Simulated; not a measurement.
CoB₁₅N₁₆ (cell with a defect)

```
Co B N
1.0
    -5.01223    2.89381    3.29488
     0.00000   -5.78762    3.29488
     5.01223    2.89381    3.29488
Co B N
1 15 16
Direct
  0.35505 0.85398 0.10530
  0.50309 0.49930 0.00101
  0.74255 0.24177 0.99171
  0.99808 0.75016 0.25364
  0.99969 0.00181 0.00246
  0.25076 0.49930 0.25334
  0.49049 0.24393 0.24074
  0.74132 0.73919 0.49157
  0.74277 0.98877 0.23970
  0.99533 0.49415 0.49606
  0.24146 0.24177 0.49280
  0.50338 0.75016 0.74833
  0.48945 0.98877 0.49302
  0.74581 0.49415 0.74559
  0.99622 0.24451 0.74647
  0.25221 0.00181 0.74994
  0.56569 0.06551 0.31594
  0.82245 0.82392 0.32663
  0.08218 0.58170 0.33449
  0.32593 0.07645 0.57433
  0.32598 0.32410 0.32744
  0.57638 0.82392 0.57270
  0.82590 0.57453 0.57615
  0.08374 0.08290 0.83399
  0.07655 0.32553 0.57725
  0.35589 0.85295 0.83398
  0.58424 0.58170 0.83243
  0.82408 0.07645 0.07618
  0.82700 0.32553 0.82680
  0.08372 0.85295 0.10614
  0.35400 0.58436 0.10426
  0.57719 0.32410 0.07623
```

Spin-polarised.

These are results of an electronic-structure code, DFT PBE+D3(BJ), scalar-relativistic, plane waves, PAW, not measurements.

Core electrons are frozen (PAW), and the valence fields are smoothed inside the atomic spheres.

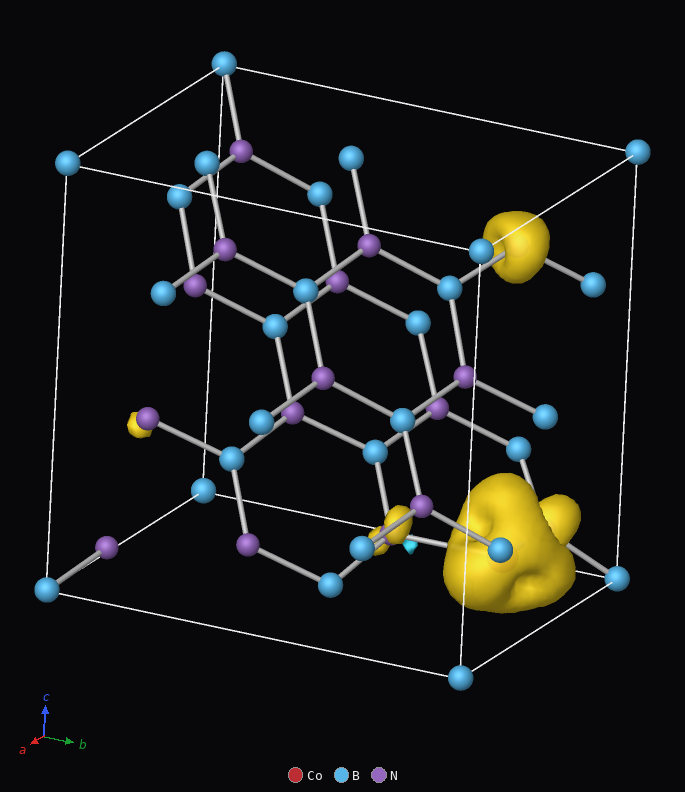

Figure 1. Isosurfaces of the spin density (up minus down) at +0.04 (yellow) and −0.04 e/Å³ (cyan), seen slightly off an axis. Sticks mark near contacts.

### Where is the spin, and how is it ordered?

The spin density sits on Co: +1.3 μB in one cell of 32 atoms, with smaller moments on other sites: N (up to +0.06 μB): a single local moment. The cell of the calculation (32 atoms) carries 2.0 μB of net spin moment.

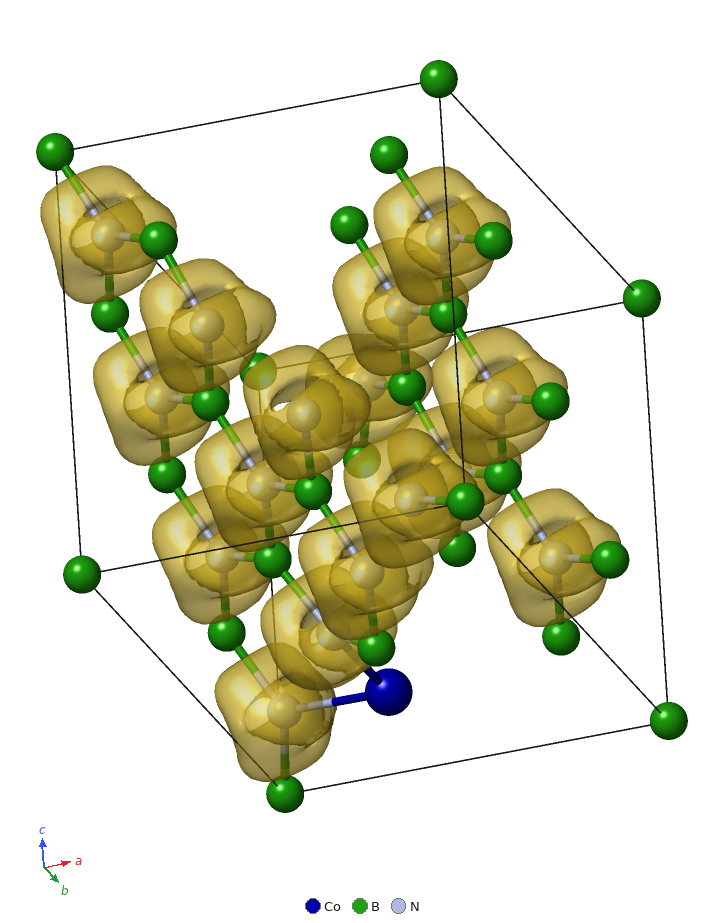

Figure 2. Isosurface of the electron localisation function at 0.75 (yellow), seen at an oblique angle. Core shells and regions of very low density are left out. Sticks mark near contacts.

### Where are the electrons localised?

At this value the surface marks out 16 regions on N in which the atom's valence shell and bonds are merged, counted in one cell of 32 atoms. Any copies at cell faces, edges or corners count once. Along the contacts the grid gives the following. B–N (1.41 Å): the ELF peaks at about 0.90 between the atoms. Co–N (1.79 Å): the ELF peaks at about 0.85 in the valence shell of N, 0.6 Å from its nucleus, and is about 0.35 at the midpoint.

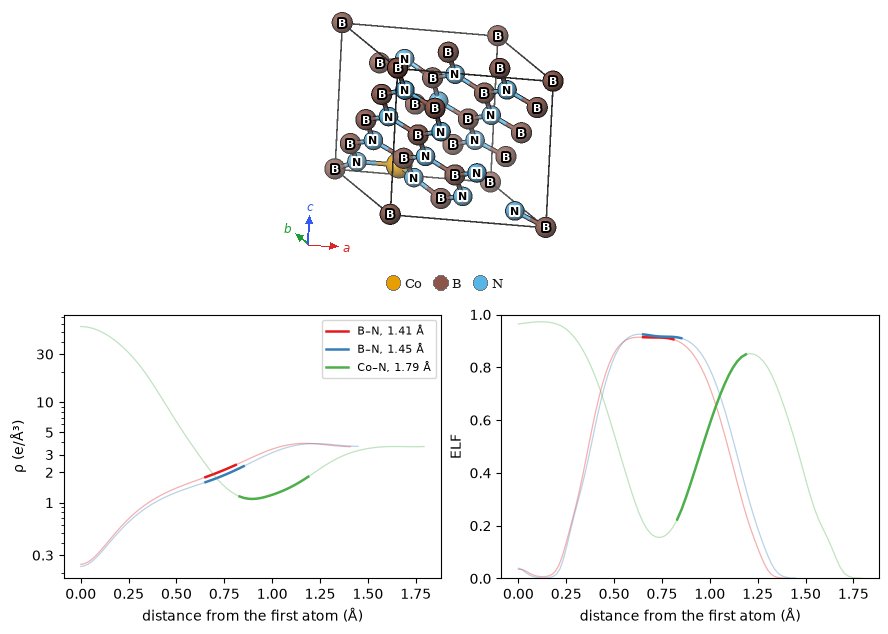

Figure 3. Valence electron density and electron localisation function along straight lines between neighbouring atoms. Thin, pale parts lie inside the atomic spheres. The structure is drawn too.

### What can be read from the curves?

B–N (1.41 Å): ρ is about 2 e/Å³ halfway; the ELF peaks at about 0.90 between the atoms.
B–N (1.45 Å): ρ is about 1.8 e/Å³ halfway; the ELF peaks at about 0.95 between the atoms.
Co–N (1.79 Å): ρ is about 1.1 e/Å³ halfway; the ELF peaks at about 0.85 in the valence shell of N, 0.6 Å from its nucleus, and is about 0.35 at the midpoint.

### Does the calculation give a band gap?

It has no gap at the Fermi level in this calculation.

The PBE+D3(BJ) relaxation behind this (32 atoms in its input) took 1.9 min of wall time on 4 threads of Arm Neoverse V2, with a peak memory of 0.94 GiB. Launch command: `dft run input.yaml --threads 4 --pin off --max-ram 10240MiB --backend cpu --events-out ev --progress --plain --runs-dir out`. The host was shared, so the time is rough. The program was a development build.
